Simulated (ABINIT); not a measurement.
## Geometry relaxation, with input and output: Al2Cu (part 3 of 3)

Continued. System: Al2Cu (P4/mmm, 3 atoms in the cell). Method: Kohn-Sham DFT of a periodic cell, LDA, JTH PAW LDA v2.0, no spin polarisation (ABINIT 10.8.3); cutoff 707.5 eV, 7×7×9 k-mesh, fermi-dirac of 0.05 eV. The structure derives from a Materials Project entry.

Geometry of the input (Å; fractional positions):
```
4.1052  0.0000  0.0000
0.0000  4.1052  0.0000
0.0000  0.0000  2.8913
Cu 0.0000  0.0000  0.0000
Al 0.0000  0.5000  0.5000
Al 0.5000  0.0000  0.5000
```

**The program's output, continued**
```
--- !ResultsGS
iteration_state: {dtset: 1, itime: 5, icycle: 1, }
comment   : Summary of ground state results
lattice_vectors:
- [  7.6361734,   0.0000000,   0.0000000, ]
- [  0.0000000,   7.6361734,   0.0000000, ]
- [  0.0000000,   0.0000000,   5.3306583, ]
lattice_lengths: [   7.63617,    7.63617,    5.33066, ]
lattice_angles: [ 90.000,  90.000,  90.000, ] # degrees, (23, 13, 12)
lattice_volume:   3.1083679E+02
convergence: {deltae:  1.279E-12, res2:  5.375E-10, residm:  1.687E-09, diffor: null, }
etotal    :  -2.02371803E+02
entropy   :   0.00000000E+00
fermie    :   3.01416646E-01
cartesian_stress_tensor: # hartree/bohr^3
- [ -9.68929120E-07,   0.00000000E+00,   0.00000000E+00, ]
- [  0.00000000E+00,  -9.68929120E-07,   0.00000000E+00, ]
- [  0.00000000E+00,   0.00000000E+00,   2.77428797E-06, ]
pressure_GPa:  -8.2029E-03
xred      :
- [  0.0000E+00,   0.0000E+00,   0.0000E+00, Cu]
- [  0.0000E+00,   5.0000E-01,   5.0000E-01, Al]
- [  5.0000E-01,   0.0000E+00,   5.0000E-01, Al]
cartesian_forces: # hartree/bohr
- [ -0.00000000E+00,  -0.00000000E+00,  -0.00000000E+00, ]
- [ -0.00000000E+00,  -0.00000000E+00,  -0.00000000E+00, ]
- [ -0.00000000E+00,  -0.00000000E+00,  -0.00000000E+00, ]
force_length_stats: {min:   0.00000000E+00, max:   0.00000000E+00, mean:   0.00000000E+00, }
...

 Integrated electronic density in atomic spheres:
 ------------------------------------------------
 Atom  Sphere_radius  Integrated_density
    1        2.00090         17.47055068
    2        1.90363          0.78091868
    3        1.90363          0.78091868

---OUTPUT-----------------------------------------------------------------------

 Cartesian coordinates (xcart) [bohr]
  0.00000000000000E+00  0.00000000000000E+00  0.00000000000000E+00
  0.00000000000000E+00  3.81808670389035E+00  2.66532915477832E+00
  3.81808670389035E+00  0.00000000000000E+00  2.66532915477832E+00
 Reduced coordinates (xred)
  0.00000000000000E+00  0.00000000000000E+00  0.00000000000000E+00
  0.00000000000000E+00  5.00000000000000E-01  5.00000000000000E-01
  5.00000000000000E-01  0.00000000000000E+00  5.00000000000000E-01
 Cartesian forces (fcart) [Ha/bohr]; max,rms= 0.00000E+00 0.00000E+00 (free atoms)
 -0.00000000000000E+00 -0.00000000000000E+00 -0.00000000000000E+00
 -0.00000000000000E+00 -0.00000000000000E+00 -0.00000000000000E+00
 -0.00000000000000E+00 -0.00000000000000E+00 -0.00000000000000E+00
 Gradient of E wrt nuclear positions in reduced coordinates (gred)
  0.00000000000000E+00  0.00000000000000E+00  0.00000000000000E+00
  0.00000000000000E+00  0.00000000000000E+00  0.00000000000000E+00
  0.00000000000000E+00  0.00000000000000E+00  0.00000000000000E+00
 Scale of Primitive Cell (acell) [bohr]
  7.63617340778071E+00  7.63617340778071E+00  5.33065830955664E+00
 Real space primitive translations (rprimd) [bohr]
  7.63617340778071E+00  0.00000000000000E+00  0.00000000000000E+00
  0.00000000000000E+00  7.63617340778071E+00  0.00000000000000E+00
  0.00000000000000E+00  0.00000000000000E+00  5.33065830955664E+00
 Unitary Cell Volume (ucvol) [Bohr^3]=  3.10836785975566E+02
 Angles (23,13,12)= [degrees]
  9.00000000000000E+01  9.00000000000000E+01  9.00000000000000E+01
 Lengths [Bohr]
  7.63617340778071E+00  7.63617340778071E+00  5.33065830955664E+00
 Stress tensor in cartesian coordinates (strten) [Ha/bohr^3]
 -9.68929120414783E-07  0.00000000000000E+00  0.00000000000000E+00
  0.00000000000000E+00 -9.68929120413048E-07  0.00000000000000E+00
  0.00000000000000E+00  0.00000000000000E+00  2.77428797206165E-06
 Total energy (etotal) [Ha]= -2.02371802831515E+02

 Difference of energy with previous step (new-old):
           Absolute (Ha)=-7.40037E-07
           Relative     =-3.65682E-09

--- Iteration: ( 6/60) Internal Cycle: (1/1)
--------------------------------------------------------------------------------

---SELF-CONSISTENT-FIELD CONVERGENCE--------------------------------------------

--- !BeginCycle
iteration_state: {dtset: 1, itime: 6, icycle: 1, }
solver: {iscf: 17, nstep: 100, nline: 4, wfoptalg: 10, }
tolerances: {tolvrs: 1.00E-09, }
...

     iter   Etot(hartree)      deltaE(h)  residm     nres2
 ETOT  1  -202.37180795536    -2.024E+02 5.338E-03 3.486E-03
 ETOT  2  -202.37180727824     6.771E-07 2.497E-04 2.464E-03
 ETOT  3  -202.37180788794    -6.097E-07 9.444E-06 3.144E-03
 ETOT  4  -202.37180312152     4.766E-06 3.939E-06 7.493E-06
 ETOT  5  -202.37180317836    -5.684E-08 5.234E-07 3.109E-06
 ETOT  6  -202.37180317287     5.494E-09 3.525E-08 1.337E-07
 ETOT  7  -202.37180317282     4.607E-11 2.718E-09 3.488E-08
 ETOT  8  -202.37180317282     1.478E-12 3.848E-09 2.313E-09
 ETOT  9  -202.37180317282     4.832E-13 8.579E-09 3.014E-10

 At SCF step    9       nres2   =  3.01E-10 < tolvrs=  1.00E-09 =>converged.

 Cartesian components of stress tensor (hartree/bohr^3)
  sigma(1 1)= -2.42469986E-08  sigma(3 2)=  0.00000000E+00
  sigma(2 2)= -2.42469986E-08  sigma(3 1)=  0.00000000E+00
  sigma(3 3)= -2.06191715E-08  sigma(2 1)=  0.00000000E+00

--- !ResultsGS
iteration_state: {dtset: 1, itime: 6, icycle: 1, }
comment   : Summary of ground state results
lattice_vectors:
- [  7.6382441,   0.0000000,   0.0000000, ]
- [  0.0000000,   7.6382441,   0.0000000, ]
- [  0.0000000,   0.0000000,   5.3274837, ]
lattice_lengths: [   7.63824,    7.63824,    5.32748, ]
lattice_angles: [ 90.000,  90.000,  90.000, ] # degrees, (23, 13, 12)
lattice_volume:   3.1082017E+02
convergence: {deltae:  4.832E-13, res2:  3.014E-10, residm:  8.579E-09, diffor: null, }
etotal    :  -2.02371803E+02
entropy   :   0.00000000E+00
fermie    :   3.01404673E-01
cartesian_stress_tensor: # hartree/bohr^3
- [ -2.42469986E-08,   0.00000000E+00,   0.00000000E+00, ]
- [  0.00000000E+00,  -2.42469986E-08,   0.00000000E+00, ]
- [  0.00000000E+00,   0.00000000E+00,  -2.06191715E-08, ]
pressure_GPa:   6.7779E-04
xred      :
- [  0.0000E+00,   0.0000E+00,   0.0000E+00, Cu]
- [  0.0000E+00,   5.0000E-01,   5.0000E-01, Al]
- [  5.0000E-01,   0.0000E+00,   5.0000E-01, Al]
cartesian_forces: # hartree/bohr
- [ -0.00000000E+00,  -0.00000000E+00,  -0.00000000E+00, ]
- [ -0.00000000E+00,  -0.00000000E+00,  -0.00000000E+00, ]
- [ -0.00000000E+00,  -0.00000000E+00,  -0.00000000E+00, ]
force_length_stats: {min:   0.00000000E+00, max:   0.00000000E+00, mean:   0.00000000E+00, }
...

 Integrated electronic density in atomic spheres:
 ------------------------------------------------
 Atom  Sphere_radius  Integrated_density
    1        2.00090         17.46807758
    2        1.90363          0.78090406
    3        1.90363          0.78090406

---OUTPUT-----------------------------------------------------------------------

 Cartesian coordinates (xcart) [bohr]
  0.00000000000000E+00  0.00000000000000E+00  0.00000000000000E+00
  0.00000000000000E+00  3.81912203939153E+00  2.66374185913542E+00
  3.81912203939153E+00  0.00000000000000E+00  2.66374185913542E+00
 Reduced coordinates (xred)
  0.00000000000000E+00  0.00000000000000E+00  0.00000000000000E+00
  0.00000000000000E+00  5.00000000000000E-01  5.00000000000000E-01
  5.00000000000000E-01  0.00000000000000E+00  5.00000000000000E-01
 Cartesian forces (fcart) [Ha/bohr]; max,rms= 0.00000E+00 0.00000E+00 (free atoms)
 -0.00000000000000E+00 -0.00000000000000E+00 -0.00000000000000E+00
 -0.00000000000000E+00 -0.00000000000000E+00 -0.00000000000000E+00
 -0.00000000000000E+00 -0.00000000000000E+00 -0.00000000000000E+00
 Gradient of E wrt nuclear positions in reduced coordinates (gred)
  0.00000000000000E+00  0.00000000000000E+00  0.00000000000000E+00
  0.00000000000000E+00  0.00000000000000E+00  0.00000000000000E+00
  0.00000000000000E+00  0.00000000000000E+00  0.00000000000000E+00
 Scale of Primitive Cell (acell) [bohr]
  7.63824407878305E+00  7.63824407878305E+00  5.32748371827083E+00
 Real space primitive translations (rprimd) [bohr]
  7.63824407878305E+00  0.00000000000000E+00  0.00000000000000E+00
  0.00000000000000E+00  7.63824407878305E+00  0.00000000000000E+00
  0.00000000000000E+00  0.00000000000000E+00  5.32748371827083E+00
 Unitary Cell Volume (ucvol) [Bohr^3]=  3.10820171142913E+02
 Angles (23,13,12)= [degrees]
  9.00000000000000E+01  9.00000000000000E+01  9.00000000000000E+01
 Lengths [Bohr]
  7.63824407878305E+00  7.63824407878305E+00  5.32748371827083E+00
 Stress tensor in cartesian coordinates (strten) [Ha/bohr^3]
 -2.42469986163826E-08  0.00000000000000E+00  0.00000000000000E+00
  0.00000000000000E+00 -2.42469986094437E-08  0.00000000000000E+00
  0.00000000000000E+00  0.00000000000000E+00 -2.06191714553078E-08
 Total energy (etotal) [Ha]= -2.02371803172820E+02

 Difference of energy with previous step (new-old):
           Absolute (Ha)=-3.41305E-07
           Relative     =-1.68653E-09

 At Broyd/MD step   6, gradients are converged :
  max grad (force/stress) = 2.4247E-06 < tolmxf= 2.0000E-04 ha/bohr (free atoms)

================================================================================

 ----iterations are completed or convergence reached----

 Mean square residual over all n,k,spin=   11.006E-12; max=  85.787E-10
 reduced coordinates (array xred) for    3 atoms
       0.000000000000      0.000000000000      0.000000000000
       0.000000000000      0.500000000000      0.500000000000
       0.500000000000      0.000000000000      0.500000000000
 rms dE/dt=  0.0000E+00; max dE/dt=  0.0000E+00; dE/dt below (all hartree)
    1       0.000000000000      0.000000000000      0.000000000000
    2       0.000000000000      0.000000000000      0.000000000000
    3       0.000000000000      0.000000000000      0.000000000000

 cartesian coordinates (angstrom) at end:
    1      0.00000000000000     0.00000000000000     0.00000000000000
    2      0.00000000000000     2.02099234753232     1.40959148662657
    3      2.02099234753232     0.00000000000000     1.40959148662657

 cartesian forces (hartree/bohr) at end:
    1     -0.00000000000000    -0.00000000000000    -0.00000000000000
    2     -0.00000000000000    -0.00000000000000    -0.00000000000000
    3     -0.00000000000000    -0.00000000000000    -0.00000000000000
 frms,max,avg= 0.0000000E+00 0.0000000E+00   0.000E+00  0.000E+00  0.000E+00 h/b

 cartesian forces (eV/Angstrom) at end:
    1     -0.00000000000000    -0.00000000000000    -0.00000000000000
    2     -0.00000000000000    -0.00000000000000    -0.00000000000000
    3     -0.00000000000000    -0.00000000000000    -0.00000000000000
 frms,max,avg= 0.0000000E+00 0.0000000E+00   0.000E+00  0.000E+00  0.000E+00 e/A
 length scales=  7.638244078783  7.638244078783  5.327483718271 bohr
              =  4.041984695065  4.041984695065  2.819182973253 angstroms
 Fermi (or HOMO) energy (eV) =   8.20164   Average Vxc (eV)= -10.28923
 Eigenvalues (   eV  ) for nkpt=  50  k points:
 kpt#   1, nband= 17, wtk=  0.00227, kpt=  0.0000  0.0000  0.0000 (reduced coord)
-105.26327  -63.07373  -63.07373  -63.04980   -2.71903    2.48234    2.98751    3.71055
   3.93452    3.93452    5.65197    5.65197    8.17312    9.02395   14.45274   14.45274
  14.56997
 prteigrs : prtvol=0 or 1, do not print more k-points.

--- !EnergyTerms
iteration_state     : {dtset: 1, itime: 6, icycle: 1, }
comment             : Components of total free energy in Hartree
kinetic             :  1.27379690412715E+01
hartree             :  7.56468316233061E+01
xc                  : -4.97148446620183E+00
Ewald energy        : -8.54711607338054E+01
psp_core            :  2.18318851049575E+00
local_psp           : -1.71935082183488E+02
PAW spherical_terms : -3.05616203682959E+01
internal            : -2.02371358576718E+02
'-kT*entropy'       : -4.47451858383391E-04
total_energy        : -2.02371806028576E+02
total_energy_eV     : -5.50681737914034E+03
...

--- !EnergyTermsDC
iteration_state     : {dtset: 1, itime: 6, icycle: 1, }
comment             : '"Double-counting" decomposition of free energy'
band_energy         : -1.94213388899652E+01
Ewald energy        : -8.54711607338054E+01
psp_core            :  2.18318851049575E+00
xc_dc               : -7.47563981504430E+01
PAW spherical_terms : -2.49056464572442E+01
internal            : -2.02371355720962E+02
'-kT*entropy'       : -4.47451858383391E-04
total_energy_dc     : -2.02371803172821E+02
total_energy_dc_eV  : -5.50681730143126E+03
...

--- !EnergyTermsWithPAWCore
iteration_state     : {dtset: 1, itime: 6, icycle: 1, }
comment             : 'Components of total free energy, including PAW core contributions'
Total energy        : -2.13628352245527E+03
Total energy DC     : -2.13628351959952E+03
Total energy (eV)   : -5.81312360604553E+04
Total energy DC (eV): -5.81312359827462E+04
...

 Cartesian components of stress tensor (hartree/bohr^3)
  sigma(1 1)= -2.42469986E-08  sigma(3 2)=  0.00000000E+00
  sigma(2 2)= -2.42469986E-08  sigma(3 1)=  0.00000000E+00
  sigma(3 3)= -2.06191715E-08  sigma(2 1)=  0.00000000E+00

-Cartesian components of stress tensor (GPa)         [Pressure=  6.7779E-04 GPa]
- sigma(1 1)= -7.13371328E-04  sigma(3 2)=  0.00000000E+00
- sigma(2 2)= -7.13371328E-04  sigma(3 1)=  0.00000000E+00
- sigma(3 3)= -6.06636968E-04  sigma(2 1)=  0.00000000E+00

== END DATASET(S) ==============================================================
================================================================================

 -outvars: echo values of variables after computation  --------
            acell      7.6382440788E+00  7.6382440788E+00  5.3274837183E+00 Bohr
           etotal     -2.0237180317E+02
            fcart     -0.0000000000E+00 -0.0000000000E+00 -0.0000000000E+00
                      -0.0000000000E+00 -0.0000000000E+00 -0.0000000000E+00
                      -0.0000000000E+00 -0.0000000000E+00 -0.0000000000E+00
           strten     -2.4246998616E-08 -2.4246998609E-08 -2.0619171455E-08
                       0.0000000000E+00  0.0000000000E+00  0.0000000000E+00
           xangst      0.0000000000E+00  0.0000000000E+00  0.0000000000E+00
                       0.0000000000E+00  2.0209923475E+00  1.4095914866E+00
                       2.0209923475E+00  0.0000000000E+00  1.4095914866E+00
             xred      0.0000000000E+00  0.0000000000E+00  0.0000000000E+00
                       0.0000000000E+00  5.0000000000E-01  5.0000000000E-01
                       5.0000000000E-01  0.0000000000E+00  5.0000000000E-01
 Calculation completed.
```

**Trajectory as extended XYZ (Å, eV, eV/Å), 6 frames, from step=0 to step=5**
```
3
Lattice="4.1052 0.0000 0.0000 0.0000 4.1052 0.0000 0.0000 0.0000 2.8913" Properties=species:S:1:pos:R:3:forces:R:3 step=0 energy=-5506.77025
Cu    0.0000    0.0000    0.0000    0.0000   0.0000   0.0000
Al    0.0000    2.0526    1.4457    0.0000   0.0000   0.0000
Al    2.0526    0.0000    1.4457    0.0000   0.0000   0.0000
3
Lattice="4.0853 0.0000 0.0000 0.0000 4.0853 0.0000 0.0000 0.0000 2.8735" Properties=species:S:1:pos:R:3:forces:R:3 step=1 energy=-5506.79237
Cu    0.0000    0.0000    0.0000    0.0000   0.0000   0.0000
Al    0.0000    2.0427    1.4367    0.0000   0.0000   0.0000
Al    2.0427    0.0000    1.4367    0.0000   0.0000   0.0000
3
Lattice="4.0332 0.0000 0.0000 0.0000 4.0332 0.0000 0.0000 0.0000 2.8188" Properties=species:S:1:pos:R:3:forces:R:3 step=2 energy=-5506.81696
Cu    0.0000    0.0000    0.0000    0.0000   0.0000   0.0000
Al    0.0000    2.0166    1.4094    0.0000   0.0000   0.0000
Al    2.0166    0.0000    1.4094    0.0000   0.0000   0.0000
3
Lattice="4.0400 0.0000 0.0000 0.0000 4.0400 0.0000 0.0000 0.0000 2.8221" Properties=species:S:1:pos:R:3:forces:R:3 step=3 energy=-5506.81727
Cu    0.0000    0.0000    0.0000    0.0000   0.0000   0.0000
Al    0.0000    2.0200    1.4111    0.0000   0.0000   0.0000
Al    2.0200    0.0000    1.4111    0.0000   0.0000   0.0000
3
Lattice="4.0409 0.0000 0.0000 0.0000 4.0409 0.0000 0.0000 0.0000 2.8209" Properties=species:S:1:pos:R:3:forces:R:3 step=4 energy=-5506.81729
Cu    0.0000    0.0000    0.0000    0.0000   0.0000   0.0000
Al    0.0000    2.0204    1.4104    0.0000   0.0000   0.0000
Al    2.0204    0.0000    1.4104    0.0000   0.0000   0.0000
3
Lattice="4.0420 0.0000 0.0000 0.0000 4.0420 0.0000 0.0000 0.0000 2.8192" Properties=species:S:1:pos:R:3:forces:R:3 step=5 energy=-5506.81730
Cu    0.0000    0.0000    0.0000    0.0000   0.0000   0.0000
Al    0.0000    2.0210    1.4096    0.0000   0.0000   0.0000
Al    2.0210    0.0000    1.4096    0.0000   0.0000   0.0000
```

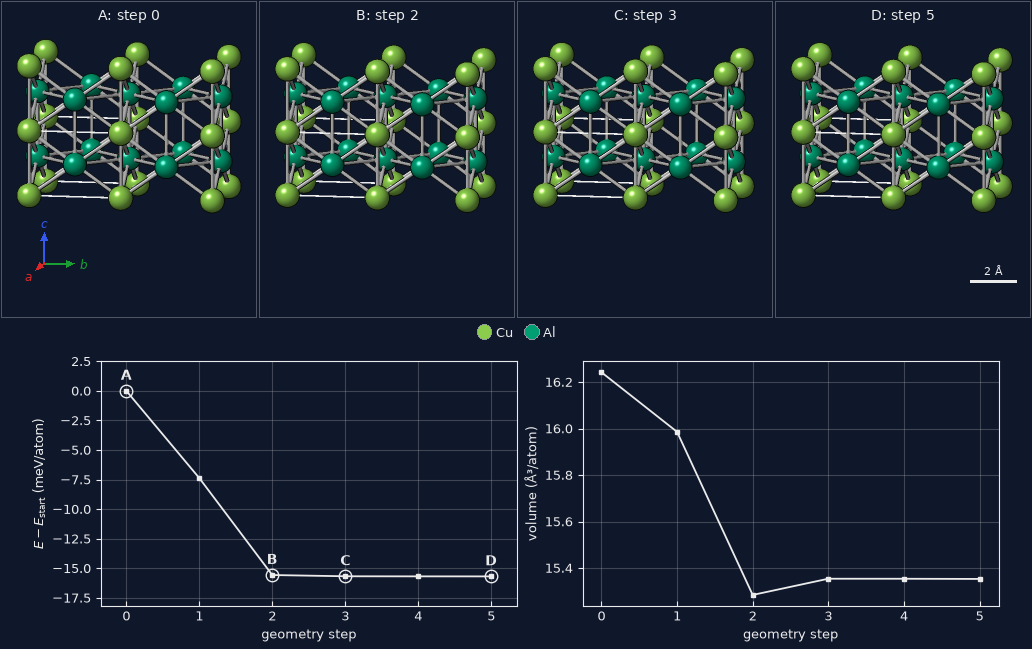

*Frames of the relaxation (ball-and-stick view of the cell of the calculation, repeated 1 × 2 × 2, seen slightly off an axis) above the curves, on which the letters mark them (steps are counted from 0).*

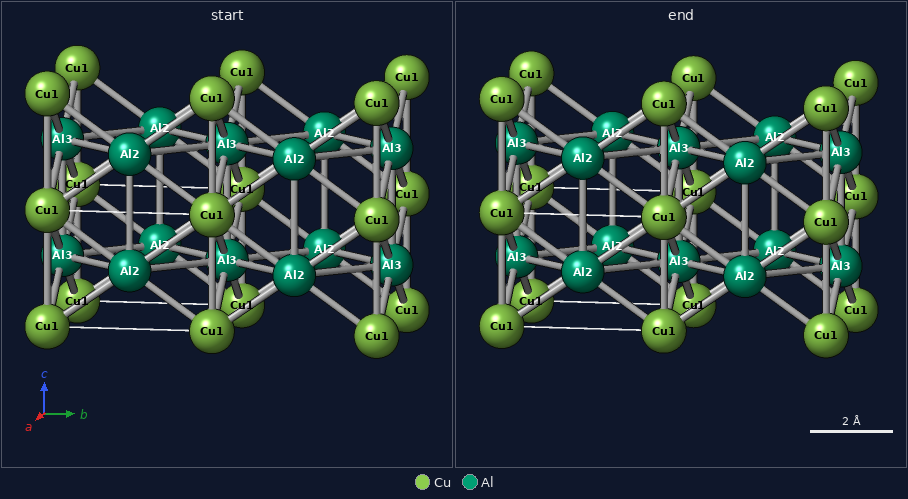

*Before (left) and after (right) the relaxation, at one scale (ball-and-stick view of the cell of the calculation, repeated 1 × 2 × 2, seen slightly off an axis).*

No atom moves by more than 0.005 Å relative to the cell. The volume changes by −5.5 %, with a = b 4.105 → 4.042 Å (−1.5 %), c 2.891 → 2.819 Å (−2.5 %). Among the contacts that change: Cu1–Cu1 2.891 → 2.819 Å, Al2–Al2 2.891 → 2.819 Å, Cu1–Al2 2.511 → 2.464 Å, Al2–Al3 2.903 → 2.858 Å. The space group stays P4/mmm (No. 123). Over 5 geometry steps the energy falls by 15.7 meV per atom. All forces vanish by symmetry, so only the cell relaxes. (Atoms are counted from 1 in the order of the input.)

Time and hardware: the LDA cell relaxation behind this (3 atoms in its input) took 5.8 min of wall time on one thread of Arm Neoverse V2. Command: `abinit run.abi > log 2>&1`. The host was shared with other jobs, which can slow a run.
